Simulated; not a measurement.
**Two runs on BAs**

System: BAs (F-43m, 2 atoms in the cell).
Method of run A: DFT, PBE, plane waves, PAW, no spin polarisation.

The structure derives from an entry of the Crystallography Open Database. Text and figures count atoms from 1; the logs count them from 0 in places.

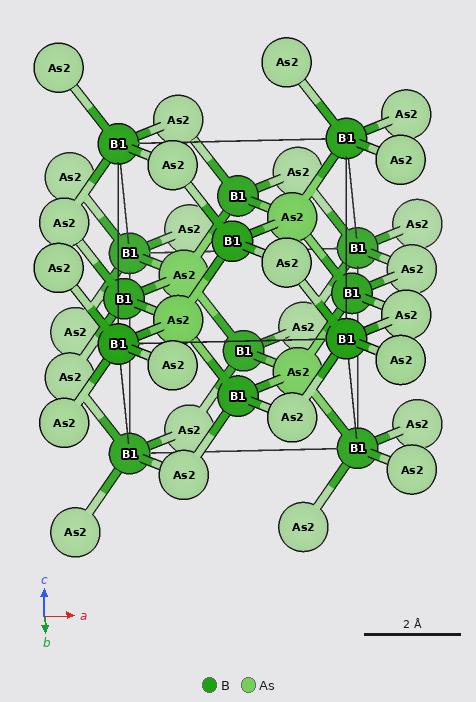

**Figure 1.** The structure as given in the input (ball-and-stick view of the cell 4 times as large as that of the calculation, set on its symmetry axes, seen at an oblique angle; neighbours outside the cell are drawn fainter; atoms are numbered from 1 in the order of the input). An atom can appear more than once, as a periodic image.

## Input file, run A
```yaml
crystal:
  lattice:
    - [0.0, 2.3885, 2.3885]
    - [2.3885, 0.0, 2.3885]
    - [2.3885, 2.3885, 0.0]
  atoms:
    - { symbol: B, position: [0.0, 0.0, 0.0] }
    - { symbol: As, position: [0.75, 0.75, 0.75] }
basis:
  ecutwfc: 420
kpoints:
  mp_grid: { grid: [15, 15, 15] }
hamiltonian:
  xc: pbe
scf:
  occupations: { method: gaussian, width: 0.02 }
output:
  forces: true
  eigenvalues: true
  stress: true
relax:
  adjacent_minimum: "off"
  f_tol: 0.005
  max_steps: 80
  cell: { stress_tol: 0.05 }
```

Launched with:
```bash
dft run input.yaml --threads 2 --pin off --max-ram 5120MiB --backend cpu --events-out ev --progress --plain --runs-dir out
```

Hardware: 2 threads of Intel Xeon (Granite Rapids), 32 GiB of memory available, shared host.

## Output, shortened to warnings, some set-up lines, iterations and results (run A)
```
Basis set: ecut = 420 eV, 531 PW (Γ), exchange–correlation on 48×48×48 points (8 copies of the dense FFT grid, shifted against one another)
Symmetry: 24 space group operations
k-points: 120 of 3375 (time reversal used)
Initial density: superposition of atomic densities (neutral atoms: chi_scale 0, normalization atom), corrected by the library's trained network
[...]
SCF iter   1: F=—  HF=-5012.100476 eV  |F-HF|=—  |Δ(HF+E_count)|=         —  Δρ=7.98e-4  dr2=1.01e-4  ethr=1.77e-3  ⟨swp⟩=6.0  Hψ=8650  notcnv=0
SCF iter   2: F=—  HF=-5012.100600 eV  |F-HF|=—  |Δ(HF+E_count)|=   1.24e-4  Δρ=4.48e-4  dr2=3.19e-5  ethr=5.59e-7  ⟨swp⟩=2.9  Hψ=4166  notcnv=0
SCF iter   3: F=—  HF=-5012.100625 eV  |F-HF|=—  |Δ(HF+E_count)|=   2.50e-5  Δρ=2.50e-4  dr2=5.78e-6  ethr=1.77e-7  ⟨swp⟩=2.2  Hψ=2514  notcnv=0
SCF iter   4: F=—  HF=-5012.100648 eV  |F-HF|=—  |Δ(HF+E_count)|=   2.36e-5  Δρ=4.71e-5  dr2=6.43e-7  ethr=3.21e-8  ⟨swp⟩=2.7  Hψ=2640  notcnv=0
SCF iter   5: F=-5012.100648 eV  HF=-5012.100648 eV  |F-HF|=5.75e-8  |Δ(HF+E_count)|=   7.06e-8  Δρ=1.88e-5  dr2=8.46e-8  ethr=3.57e-9  ⟨swp⟩=2.0  Hψ=2589  notcnv=0
[... 19 lines ...]
SCF iter   3: F=—  HF=-5012.105387 eV  |F-HF|=—  |Δ(HF+E_count)|=   1.00e-7  Δρ=6.57e-6  dr2=3.00e-9  ethr=1.20e-10  ⟨swp⟩=2.0  Hψ=2036  notcnv=0
SCF iter   4: F=—  HF=-5012.105387 eV  |F-HF|=—  |Δ(HF+E_count)|=   1.13e-8  Δρ=1.15e-6  dr2=1.41e-10  ethr=1.66e-11  ⟨swp⟩=3.0  Hψ=2640  notcnv=0
SCF iter   5: F=-5012.105387 eV  HF=-5012.105387 eV  |F-HF|=5.46e-12  |Δ(HF+E_count)|=  3.31e-10  Δρ=1.56e-7  dr2=4.00e-12  ethr=1.00e-12  ⟨swp⟩=5.3  Hψ=5784  notcnv=0
SCF 4 converged in 5 iterations: F = -5012.105387 eV  dr2 = 4.00e-12
relax step   4: F+E_penalty+E_count = -5012.10538747 eV  Δ(F+E_penalty+E_count) = -3.763e-4 eV  max|allowed force component| = 6.849e-17 eV/Å  Δτ_max = 0.0000 Å  P = +0.038 …
basis re-selected at this cell: Δ(F+E_penalty+E_count) = -3.763e-4 eV, ΔP = +0.015 GPa vs the last step (what re-selecting the basis moved, of the pressure what is left beyond the Pulay correction that the steps carried, after the strain that the cell walked since its last selection, with what the …
SCF converged after 5 iterations
Free energy (F): -5012.105387 eV
Harris-Foulkes:  -5012.105387 eV  (|F-HF|=5.46e-12)
Internal energy: -5012.105387 eV  (E = F + TS)
E sigma→0 (E₀):  -5012.105387 eV
Fermi energy:    11.411945 eV
--- Per-component energies (eV) ---
  E_band       = -215.053759
  E_kinetic    = 151.206105
  E_local      = -1711.369354  (includes V_loc(G=0)·N_el)
  E_nonlocal   = -657.825823
  E_hartree    = 946.620392
  E_xc         = -111.112478
  E_vxc        = -117.241876  (∫ρ·V_xc dr)
  E_paw        = -1915.278828  (= ΣΔE_a)
  E_vpaw       = 226.936331  (= ΣTr[D̂ρ^β])
  E_aug_tail   = 0.000006  (compensation charges beyond the density's cutoff)
  E_ewald      = -1714.345407
  E_smearing   = -0.000000  (= −TS)
  E_closure    = 0.000000  (closes the sum)
  Σ components = -5012.105387   (vs F -5012.105387, Δ=0.00e0)
--- Forces (eV/Å), atoms counted from 1 ---
  atom   1  B     -0.00000000    -0.00000000     0.00000000
  atom   2  As     0.00000000     0.00000000     0.00000000
  max |Σ_I F_I| component: 1.22e-16 eV/Å
--- Stress (GPa, compression-positive) ---
        0.037905      -0.000000      -0.000000
       -0.000000       0.037905       0.000000
       -0.000000       0.000000       0.037905
  P = ⅓ Tr σ = 0.0379 GPa (0.379 kbar)
--- Relaxed structure (3 steps of the walk, 3 accepted, 1 SCFs on fresh bases) ---
  F+E_penalty+E_count = -5012.10538747 eV   max|allowed force component| = 6.849e-17 eV/Å   (the final SCF, on the basis selected at the relaxed cell)
  cell:  # Å, volume = 27.8012 Å³
    - [-4.6336039424144274e-34, 2.40442419877147, 2.40442419877147]
    - [2.40442419877147, 4.7769112808396144e-33, 2.40442419877147]
    - [2.40442419877147, 2.40442419877147, 4.7386959905928984e-33]
  atoms:
    - { symbol: B, position: [7.525788632034413e-34, -7.257010466604613e-34, -7.928955880179114e-34] }
    - { symbol: As, position: [0.7499999999999999, 0.7499999999999999, 0.7499999999999999] }
```

For run B the input was changed thus:
```diff
-  mp_grid: { grid: [15, 15, 15] }
+  mp_grid: { grid: [10, 10, 10] }
```

Predict how the results change.

The free energy of run B is 0.20 meV per atom higher, which measures how much it depends on this numerical setting. The number of SCF iterations is the same. The irreducible k-points go from 120 to 47. On the same kind of shared host run B took about 0.45 times as long.

## Output, shortened to warnings, some set-up lines, iterations and results (run B)
```
Basis set: ecut = 420 eV, 531 PW (Γ), exchange–correlation on 48×48×48 points (8 copies of the dense FFT grid, shifted against one another)
Symmetry: 24 space group operations
k-points: 47 of 1000 (time reversal used)
Initial density: superposition of atomic densities (neutral atoms: chi_scale 0, normalization atom), corrected by the library's trained network
[...]
SCF iter   1: F=—  HF=-5012.100099 eV  |F-HF|=—  |Δ(HF+E_count)|=         —  Δρ=7.94e-4  dr2=9.93e-5  ethr=1.77e-3  ⟨swp⟩=6.0  Hψ=3364  notcnv=0
SCF iter   2: F=—  HF=-5012.100235 eV  |F-HF|=—  |Δ(HF+E_count)|=   1.36e-4  Δρ=4.47e-4  dr2=3.15e-5  ethr=5.52e-7  ⟨swp⟩=2.8  Hψ=1607  notcnv=0
SCF iter   3: F=—  HF=-5012.100259 eV  |F-HF|=—  |Δ(HF+E_count)|=   2.41e-5  Δρ=2.47e-4  dr2=5.71e-6  ethr=1.75e-7  ⟨swp⟩=2.2  Hψ=982  notcnv=0
SCF iter   4: F=—  HF=-5012.100282 eV  |F-HF|=—  |Δ(HF+E_count)|=   2.30e-5  Δρ=4.70e-5  dr2=6.18e-7  ethr=3.17e-8  ⟨swp⟩=2.8  Hψ=1034  notcnv=0
SCF iter   5: F=-5012.100282 eV  HF=-5012.100282 eV  |F-HF|=5.49e-8  |Δ(HF+E_count)|=   4.24e-8  Δρ=1.85e-5  dr2=8.32e-8  ethr=3.43e-9  ⟨swp⟩=2.0  Hψ=1020  notcnv=0
[... 19 lines ...]
SCF iter   3: F=—  HF=-5012.104996 eV  |F-HF|=—  |Δ(HF+E_count)|=   9.11e-8  Δρ=6.18e-6  dr2=2.70e-9  ethr=1.09e-10  ⟨swp⟩=2.0  Hψ=796  notcnv=0
SCF iter   4: F=—  HF=-5012.104996 eV  |F-HF|=—  |Δ(HF+E_count)|=   1.01e-8  Δρ=1.07e-6  dr2=1.29e-10  ethr=1.50e-11  ⟨swp⟩=3.0  Hψ=1034  notcnv=0
SCF iter   5: F=-5012.104996 eV  HF=-5012.104996 eV  |F-HF|=5.46e-12  |Δ(HF+E_count)|=  2.91e-10  Δρ=1.47e-7  dr2=3.63e-12  ethr=1.00e-12  ⟨swp⟩=5.2  Hψ=2260  notcnv=0
SCF 4 converged in 5 iterations: F = -5012.104996 eV  dr2 = 3.63e-12
relax step   4: F+E_penalty+E_count = -5012.10499585 eV  Δ(F+E_penalty+E_count) = -3.519e-4 eV  max|allowed force component| = 9.714e-17 eV/Å  Δτ_max = 0.0000 Å  P = +0.038 …
basis re-selected at this cell: Δ(F+E_penalty+E_count) = -3.519e-4 eV, ΔP = +0.015 GPa vs the last step (what re-selecting the basis moved, of the pressure what is left beyond the Pulay correction that the steps carried, after the strain that the cell walked since its last selection, with what the …
SCF converged after 5 iterations
Free energy (F): -5012.104996 eV
Harris-Foulkes:  -5012.104996 eV  (|F-HF|=5.46e-12)
Internal energy: -5012.104996 eV  (E = F + TS)
E sigma→0 (E₀):  -5012.104996 eV
Fermi energy:    11.412359 eV
--- Per-component energies (eV) ---
  E_band       = -215.046184
  E_kinetic    = 151.210373
  E_local      = -1711.360232  (includes V_loc(G=0)·N_el)
  E_nonlocal   = -657.826942
  E_hartree    = 946.619085
  E_xc         = -111.112688
  E_vxc        = -117.242221  (∫ρ·V_xc dr)
  E_paw        = -1915.279897  (= ΣΔE_a)
  E_vpaw       = 226.934596  (= ΣTr[D̂ρ^β])
  E_aug_tail   = 0.000006  (compensation charges beyond the density's cutoff)
  E_ewald      = -1714.354702
  E_smearing   = -0.000000  (= −TS)
  E_closure    = 0.000000  (closes the sum)
  Σ components = -5012.104996   (vs F -5012.104996, Δ=0.00e0)
--- Forces (eV/Å), atoms counted from 1 ---
  atom   1  B     -0.00000000     0.00000000     0.00000000
  atom   2  As     0.00000000     0.00000000     0.00000000
  max |Σ_I F_I| component: 2.31e-16 eV/Å
--- Stress (GPa, compression-positive) ---
        0.038358       0.000000       0.000000
        0.000000       0.038358       0.000000
        0.000000       0.000000       0.038358
  P = ⅓ Tr σ = 0.0384 GPa (0.384 kbar)
--- Relaxed structure (3 steps of the walk, 3 accepted, 1 SCFs on fresh bases) ---
  F+E_penalty+E_count = -5012.10499585 eV   max|allowed force component| = 9.714e-17 eV/Å   (the final SCF, on the basis selected at the relaxed cell)
  cell:  # Å, volume = 27.8007 Å³
    - [3.375683971793325e-34, 2.4044111616421153, 2.4044111616421153]
    - [2.4044111616421153, 3.643191003520347e-33, 2.4044111616421153]
    - [2.4044111616421153, 2.4044111616421153, 5.923369988241125e-34]
  atoms:
    - { symbol: B, position: [4.535631541627883e-34, -4.770812436378958e-34, -6.24909234624286e-34] }
    - { symbol: As, position: [0.7499999999999998, 0.7499999999999998, 0.7499999999999998] }
```

## The two runs side by side

```tsv
quantity	run A	run B
outcome	converged	converged
free energy per atom (eV)	−2506.0527	−2506.0525
gap on the mesh (eV)	1.20	1.20
pressure (GPa)	0.04	0.04
largest force (eV/Å)	0.000	0.000
SCF iterations	21	21
irreducible k-points	120	47
wall time (shared host)	5.9 s	2.6 s
```
